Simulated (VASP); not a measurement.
# Optical-spectrum calculation of Mo (part 1 of 3)

- system: Mo (P-1, 1 atom in the cell)
- method: Kohn-Sham DFT of a periodic cell, LDA, spin-orbit coupling, VASP PAW LDA potentials, recommended, no spin polarisation (VASP 6.6.1)

The structure derives from a Materials Project entry.

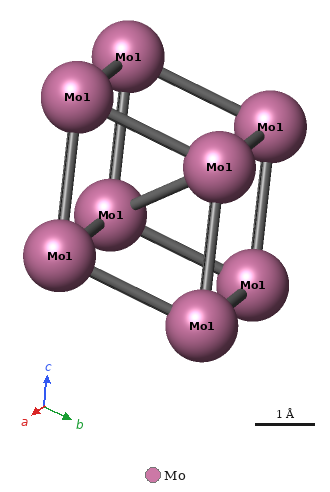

Fig. 1: The structure as given in the input (ball-and-stick view of the cell of the calculation, seen slightly off an axis; atoms are numbered from 1 in the order of the input). Near neighbours in the crystal (not all of them lie inside the picture): Mo has 8 Mo at 2.72 to 2.78 Å.

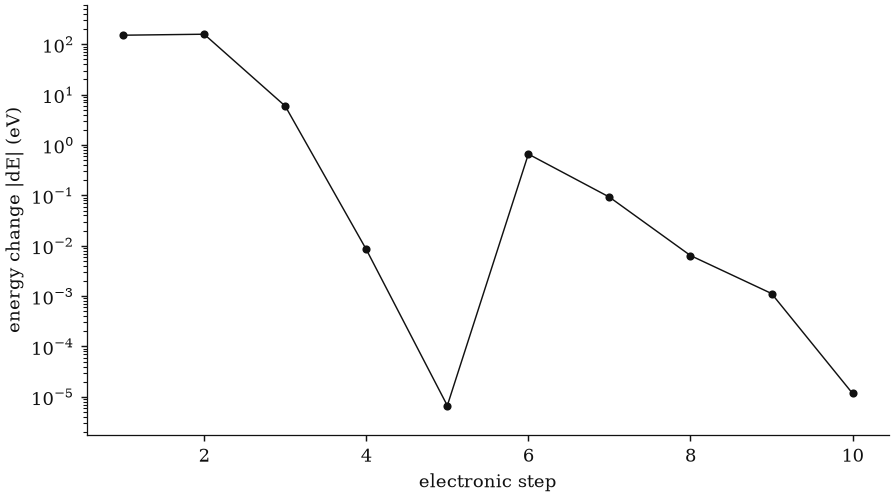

Fig. 2: Convergence of the self-consistent field: energy change |dE| against the electronic step. It takes 10 electronic steps. The density is held fixed in the first few steps, and dE rises again when its update begins.

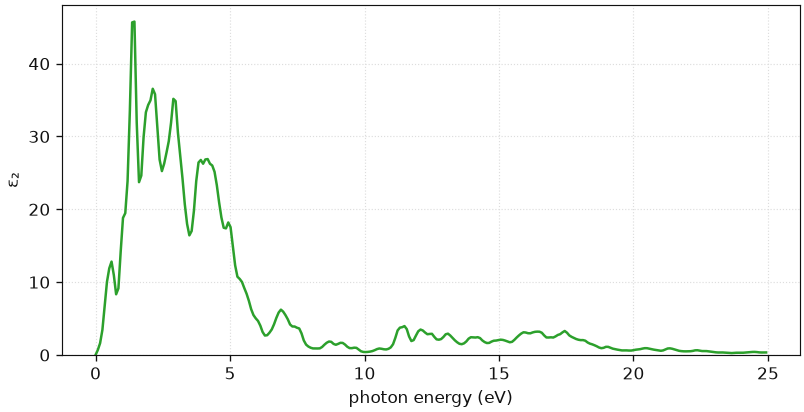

Fig. 3: Imaginary part of the dielectric function (first component that the program prints). The highest peak, 45.8, lies at 1.45 eV.

The input and output of the run follow.

INCAR
```
SYSTEM = Mo
PREC = Normal ; ENCUT = 350
EDIFF = 0.001 ; ISMEAR = 1
SIGMA = 0.1 ; LREAL = .FALSE.
LASPH = .TRUE. ; NELM = 80
ALGO = Normal ; ISIF = 2
LWAVE = .FALSE. ; LCHARG = .FALSE.
LNONCOLLINEAR = .TRUE. ; MAGMOM = 0 0 0
LORBIT = 11 ; LSORBIT = .TRUE.
GGA_COMPAT = .FALSE. ; LMAXMIX = 4
LOPTICS = .TRUE. ; NBANDS = 78
NEDOS = 2000 ; CSHIFT = 0.1
```

KPOINTS
```
regular mesh
0
G
  9 9 9
  0 0 0
```

POSCAR
```
Mo
1.0
   -1.5692580000      1.5696180000      1.6170130000
    1.5884200000     -1.5370190000      1.6035770000
    1.5789010000      1.5466620000     -1.5844150000
Mo
1
Direct
   -0.0225890000      0.0180520000      0.0161780000
```

Launch command:
```bash
cat potpaw_LDA.64/Mo_sv/POTCAR > POTCAR
mpirun -np 1 vasp_ncl > vasp.out
```

OSZICAR
```
N       E                     dE             d eps       ncg     rms          rms(c)
DAV:   1     0.151349256033E+03    0.15135E+03   -0.32663E+03 57148   0.281E+02
DAV:   2    -0.702525100720E+01   -0.15837E+03   -0.14733E+03 63266   0.147E+02
DAV:   3    -0.129613848994E+02   -0.59361E+01   -0.58668E+01 66588   0.311E+01
DAV:   4    -0.129698479272E+02   -0.84630E-02   -0.84621E-02 64496   0.115E+00
DAV:   5    -0.129698546278E+02   -0.67006E-05   -0.66988E-05 48798   0.321E-02    0.150E+01
DAV:   6    -0.123092169845E+02    0.66064E+00   -0.92230E-02 61536   0.372E+00    0.365E+00
DAV:   7    -0.122168062983E+02    0.92411E-01   -0.11309E-02 64032   0.140E+00    0.116E+00
DAV:   8    -0.122104147652E+02    0.63915E-02   -0.17546E-03 62854   0.210E-01    0.843E-01
DAV:   9    -0.122092882908E+02    0.11265E-02   -0.45457E-04 48210   0.112E-01    0.138E-01
DAV:  10    -0.122092999751E+02   -0.11684E-04   -0.85613E-06 33626   0.133E-02
   1 F= -.12209300E+02 E0= -.12209307E+02  d E =0.219786E-04  mag=    -0.0000    -0.0000     0.0000
 imaginary and real dielectric function
```

Parts of OUTCAR
```
SYSTEM = Mo
   PREC = Normal
   ENCUT = 350
   EDIFF = 0.001
   ISMEAR = 1
   LREAL = .FALSE.
   LASPH = .TRUE.
   NELM = 80
   ISIF = 2
   LNONCOLLINEAR = .TRUE.
   LORBIT = 11
   LSORBIT = .TRUE.

 ion  position               nearest neighbor table
   1  0.977  0.018  0.016-

  LATTYP: Found a triclinic cell.
 ALAT       =     4.4353660630
 B/A-ratio  =     0.6131308994
 C/A-ratio  =     1.0245798718
 COS(alpha) =     0.0029645209
 COS(beta)  =     0.5074600674
 COS(gamma) =     0.8129370894

  Lattice vectors:

 A1 = (  -0.0095190000,   3.0836810000,  -3.1879920000)
 A2 = (   1.5789010000,   1.5466620000,  -1.5844150000)
 A3 = (  -3.1864830000,  -0.0422420000,  -3.2397520000)

Analysis of symmetry for initial positions (statically):
=====================================================================
 Subroutine PRICEL returns:
 Original cell was already a primitive cell.

 Routine SETGRP: Setting up the symmetry group for a
 triclinic supercell.

 Subroutine GETGRP returns: Found  2 space group operations
 (whereof  1 operations were pure point group operations)
 out of a pool of  2 trial point group operations.

The static configuration has the point symmetry C_1 .
 The point group associated with its full space group is S_2 .

Analysis of symmetry for dynamics (positions and initial velocities):
=====================================================================
 Subroutine PRICEL returns:
 Original cell was already a primitive cell.

 Routine SETGRP: Setting up the symmetry group for a
 triclinic supercell.

 Subroutine GETGRP returns: Found  2 space group operations
 (whereof  1 operations were pure point group operations)
 out of a pool of  2 trial point group operations.

The dynamic configuration has the point symmetry C_1 .
 The point group associated with its full space group is S_2 .

Analysis of structural, dynamic, and magnetic symmetry:
=====================================================================
 Subroutine PRICEL returns:
 Original cell was already a primitive cell.

 Routine SETGRP: Setting up the symmetry group for a
 triclinic supercell.

 Subroutine GETGRP returns: Found  2 space group operations
 (whereof  1 operations were pure point group operations)
 out of a pool of  2 trial point group operations.

The overall configuration has the point symmetry C_1 .
 The point group associated with its full space group is S_2 .

 Subroutine INISYM returns: Found  2 space group operations
 (whereof  1 operations are pure point group operations),
 and found     1 'primitive' translations

----------------------------------------------------------------------------------------

                                     Primitive cell

  volume of cell :      15.8916

  direct lattice vectors                    reciprocal lattice vectors
    -1.569258000  1.569618000  1.617013000    -0.002826372  0.317689612  0.307303257
     1.588420000 -1.537019000  1.603577000     0.313869554 -0.004200169  0.308677153
     1.578901000  1.546662000 -1.584415000     0.314780988  0.319974841 -0.005111701

  length of vectors
     2.746088560  2.730744349  2.719459984     0.442006753  0.440242346  0.448884282

  position of ions in fractional coordinates (direct lattice)
     0.977411000  0.018052000  0.016178000

  ion indices of the primitive-cell ions
   primitive index   ion index
                 1           1

----------------------------------------------------------------------------------------

 KPOINTS: regular mesh

Automatic generation of k-mesh.
 Grid dimensions read from file:
 generate k-points for:    9    9    9

 Generating k-lattice:

  Cartesian coordinates                     Fractional coordinates (reciprocal lattice)
    -0.000314041  0.035298846  0.034144806     0.111111111 -0.000000000  0.000000000
     0.034874395 -0.000466685  0.034297461     0.000000000  0.111111111  0.000000000
     0.034975665  0.035552760 -0.000567967    -0.000000000  0.000000000  0.111111111

  Length of vectors
     0.049111861  0.048915816  0.049876031

  Shift w.r.t. Gamma in fractional coordinates (k-lattice)
     0.000000000  0.000000000  0.000000000

 Subroutine IBZKPT returns following result:
 ===========================================

 Found    365 irreducible k-points:

 Following reciprocal coordinates:
            Coordinates               Weight
  0.000000  0.000000  0.000000      1.000000
  0.111111 -0.000000  0.000000      2.000000
  0.222222 -0.000000 -0.000000      2.000000
  0.333333 -0.000000  0.000000      2.000000
  0.444444 -0.000000 -0.000000      2.000000
 -0.000000  0.111111  0.000000      2.000000
  0.111111  0.111111  0.000000      2.000000
  0.222222  0.111111  0.000000      2.000000
  0.333333  0.111111  0.000000      2.000000
  0.444444  0.111111 -0.000000      2.000000
 -0.444444  0.111111  0.000000      2.000000
 -0.333333  0.111111  0.000000      2.000000
 -0.222222  0.111111  0.000000      2.000000
 -0.111111  0.111111  0.000000      2.000000
 -0.000000  0.222222  0.000000      2.000000
  0.111111  0.222222  0.000000      2.000000
  0.222222  0.222222 -0.000000      2.000000
  0.333333  0.222222  0.000000      2.000000
  0.444444  0.222222  0.000000      2.000000
 -0.444444  0.222222  0.000000      2.000000
 -0.333333  0.222222 -0.000000      2.000000
 -0.222222  0.222222  0.000000      2.000000
 -0.111111  0.222222  0.000000      2.000000
 -0.000000  0.333333  0.000000      2.000000
 [... further k-points ...]
   k-points           NKPTS =    365   k-points in BZ     NKDIM =    365   number of bands    NBANDS=     78
   number of dos      NEDOS =   2000   number of ions     NIONS =      1
   total plane-waves  NPLWV =   2016
   dimension x,y,z NGX =    14 NGY =   12 NGZ =   12
   dimension x,y,z NGXF=    28 NGYF=   24 NGZF=   24
   ions per type =               1
   NGX,Y,Z   is equivalent  to a cutoff of   8.48,  7.31,  7.34 a.u.
   NGXF,Y,Z  is equivalent  to a cutoff of  16.95, 14.61, 14.67 a.u.
 SYSTEM =  Mo
   PREC   = normal    normal or accurate (medium, high low for compatibility)
   ISTART =      0    job   : 0-new  1-cont  2-samecut
   ICHARG =      2    charge: 1-file 2-atom 10-const
   ISPIN  =      1    spin polarized calculation?
   LNONCOLLINEAR =      T non collinear calculations
   LSORBIT =      T    spin-orbit coupling
   LASPH  =      T    aspherical Exc in radial PAW
   ENCUT  =  350.0 eV  25.72 Ry    5.07 a.u.   4.19  4.17  4.15*2*pi/ulx,y,z
   NELM   =     80;   NELMIN=  2; NELMDL= -5     # of ELM steps
   EDIFF  = 0.1E-02   stopping-criterion for ELM
   LREAL  =      F    real-space projection
   EDIFFG = 0.1E-01   stopping-criterion for IOM
   NSW    =      0    number of steps for IOM
   IBRION =     -1    ionic relax: 0-MD 1-quasi-New 2-CG
   NFREE  =      0    steps in history (QN), initial steepest desc. (CG)
   ISIF   =      2    stress and relaxation
   ISYM   =      2    0-nonsym 1-usesym 2-fastsym
   POTIM  = 0.5000    time-step for ionic-motion
   TEBEG  =    0.0;   TEEND  =   0.0 temperature during run
   PSTRESS=    0.0 pullay stress
   NELECT =      14.0000    total number of electrons
   NUPDOWN=      -1.0000    fix difference up-down
   EMIN   =  10.00;   EMAX   =-10.00  energy-range for DOS
   EFERMI =   0.00;   METHOD = LEGACY
   ISMEAR =     1;   SIGMA  =   0.10  broadening in eV -4-tet -1-fermi 0-gaus
   EFERMI_NEDOS =   21; number of points for ismear=-14 and -15
   IALGO  =     38    algorithm
   IMIX   =      4    mixing-type and parameters
     AMIX     =   0.40;   BMIX     =  1.00
     AMIX_MAG =   1.60;   BMIX_MAG =  1.00
  volume/ion in A,a.u.               =      15.89       107.24
  Fermi-wavevector in a.u.,A,eV,Ry     =   1.569380  2.965698 33.510504  2.462953
  Thomas-Fermi vector in A             =   2.671271
   LORBIT       =     11    0 simple, 1 ext, 2 COOP (PROOUT), +10 PAW based schemes
   GGA     = CA    functional components
   LHFCALC =     F    Hartree Fock is set to
   AEXX    =    0.0000 exact exchange contribution
   IVDW    =     0    specifies the selected vdW correction
   LEPSILON=     F    determine dielectric tensor
   LRPA    =     F    only Hartree local field effects (RPA)
 Methfessel and Paxton  Order N= 1 SIGMA  =   0.10
  energy-cutoff  :      350.00
  volume of cell :       15.89
 maximum number of plane-waves:       488
   NGX =  9   NGY =  9   NGZ =  9

 number of electron      13.9999979 magnetization       0.0000009     -0.0000000      0.0000000

 number of electron      13.9999979 magnetization      -0.0000012     -0.0000003     -0.0000000

 number of electron      13.9999979 magnetization       0.0000001      0.0000001      0.0000000

 Free energy of the ion-electron system (eV)
  ---------------------------------------------------
  ext. energy  EPLUGINS =         0.00000000
  ---------------------------------------------------
  free energy    TOTEN  =       -12.20929998 eV

  energy without entropy =      -12.20932195  energy(sigma->0) =      -12.20930730

 E-fermi :  12.1988     XC(G=0): -13.5127     alpha+bet :-19.5984

 val. band max:       12.1980072625   @ k =  -0.2222  -0.1111   0.1111
 cond. band min:      12.2033994769   @ k =   0.2222  -0.1111   0.1111
 fundamental gap:      0.0053922144
 Fermi energy:        12.1987608719

 k-point     1 :       0.0000    0.0000    0.0000
  band No.  band energies     occupation
      1     -48.7239      1.00000
      2     -48.7239      1.00000
      3     -23.9247      1.00000
      4     -23.9247      1.00000
      5     -21.3931      1.00000
      6     -21.3931      1.00000
      7     -21.3503      1.00000
      8     -21.3503      1.00000
      9       5.0255      1.00000
     10       5.0255      1.00000
     11      10.5988      1.00000
     12      10.5988      1.00000
     13      10.8116      1.00000
     14      10.8116      1.00000
     15      11.1533      1.00000
     16      11.1533      1.00000
     17      13.6051     -0.00000
     18      13.6051     -0.00000
     19      14.0053     -0.00000
     20      14.0053     -0.00000
     21      26.6432      0.00000
     22      26.6432      0.00000
     23      27.0165      0.00000
     24      27.0165      0.00000
     25      27.3908      0.00000
     26      27.3908      0.00000

 k-point     2 :       0.1111   -0.0000    0.0000
  band No.  band energies     occupation
      1     -48.6965      1.00000
      2     -48.6965      1.00000
      3     -23.9891      1.00000
      4     -23.9891      1.00000
      5     -21.5142      1.00000
      6     -21.5142      1.00000
      7     -21.3786      1.00000
      8     -21.3786      1.00000
      9       5.5375      1.00000
     10       5.5375      1.00000
     11      10.3998      1.00000
     12      10.3998      1.00000
     13      10.7279      1.00000
     14      10.7279      1.00000
     15      11.5364      1.00000
     16      11.5364      1.00000
     17      13.4570     -0.00000
     18      13.4570     -0.00000
     19      13.9000     -0.00000
     20      13.9000     -0.00000
     21      27.3250      0.00000
     22      27.3250      0.00000
     23      27.8178      0.00000
     24      27.8178      0.00000
     25      27.9237      0.00000
     26      27.9237      0.00000

 k-point     3 :       0.2222   -0.0000   -0.0000
  band No.  band energies     occupation
      1     -48.6265      1.00000
      2     -48.6265      1.00000
      3     -24.1631      1.00000
      4     -24.1631      1.00000
      5     -21.8068      1.00000
      6     -21.8068      1.00000
      7     -21.4375      1.00000
      8     -21.4375      1.00000
      9       6.7038      1.00000
     10       6.7038      1.00000
     11       9.8142      1.00000
     12       9.8142      1.00000
     13      10.5077      1.00000
     14      10.5077      1.00000
     15      12.8525     -0.00000
     16      12.8525     -0.00000
     17      13.3756     -0.00000
     18      13.3756     -0.00000
     19      13.9844     -0.00000
     20      13.9844     -0.00000
     21      27.2836      0.00000
     22      27.2836      0.00000
     23      28.3309      0.00000
     24      28.3309      0.00000
     25      30.2476      0.00000
     26      30.2476      0.00000

 k-point     4 :       0.3333   -0.0000    0.0000
  band No.  band energies     occupation
      1     -48.5457      1.00000
      2     -48.5457      1.00000
      3     -24.3808      1.00000
      4     -24.3808      1.00000
      5     -22.1033      1.00000
      6     -22.1033      1.00000
      7     -21.4984      1.00000
      8     -21.4984      1.00000
      9       7.2245      1.00000
     10       7.2245      1.00000
     11       9.2139      1.00000
     12       9.2139      1.00000
     13      11.4049      1.00000
     14      11.4049      1.00000
     15      13.6790     -0.00000
     16      13.6790     -0.00000
     17      14.2773      0.00000
     18      14.2773      0.00000
     19      14.7842      0.00000
     20      14.7842      0.00000
     21      25.6381      0.00000
     22      25.6381      0.00000
     23      26.2769      0.00000
     24      26.2769      0.00000
     25      32.7194      0.00000
     26      32.7194      0.00000

 k-point     5 :       0.4444   -0.0000   -0.0000
  band No.  band energies     occupation
      1     -48.4924      1.00000
      2     -48.4924      1.00000
      3     -24.5344      1.00000
      4     -24.5344      1.00000
      5     -22.2777      1.00000
      6     -22.2777      1.00000
      7     -21.5356      1.00000
      8     -21.5356      1.00000
      9       7.0190      1.00000
     10       7.0190      1.00000
     11       8.8584      1.00000
     12       8.8584      1.00000
     13      13.2090     -0.00000
     14      13.2090     -0.00000
     15      13.9094     -0.00000
     16      13.9094     -0.00000
     17      14.6029      0.00000
     18      14.6029      0.00000
     19      16.4605      0.00000
     20      16.4605      0.00000
     21      23.7274      0.00000
     22      23.7274      0.00000
     23      24.4856      0.00000
     24      24.4856      0.00000
     25      29.7539      0.00000
     26      29.7539      0.00000

 [... the levels of 18 k-points are left out ...]

 k-point    24 :      -0.0000    0.3333    0.0000
  band No.  band energies     occupation
      1     -48.5439      1.00000
      2     -48.5439      1.00000
      3     -24.3847      1.00000
      4     -24.3847      1.00000
      5     -22.1060      1.00000
      6     -22.1060      1.00000
      7     -21.4935      1.00000
      8     -21.4935      1.00000
      9       7.2198      1.00000
     10       7.2198      1.00000
     11       9.4205      1.00000
     12       9.4205      1.00000
     13      11.3682      1.00000
     14      11.3682      1.00000
     15      13.4407     -0.00000
     16      13.4407     -0.00000
     17      14.1841     -0.00000
     18      14.1841     -0.00000
     19      14.8090      0.00000
     20      14.8090      0.00000
     21      25.6314      0.00000
     22      25.6314      0.00000
     23      26.0587      0.00000
     24      26.0587      0.00000
     25      33.0648      0.00000
     26      33.0648      0.00000

 [... further k-points ...]

 [bands above 26 left out]

------------------------ aborting loop because EDIFF is reached ----------------------------------------
```
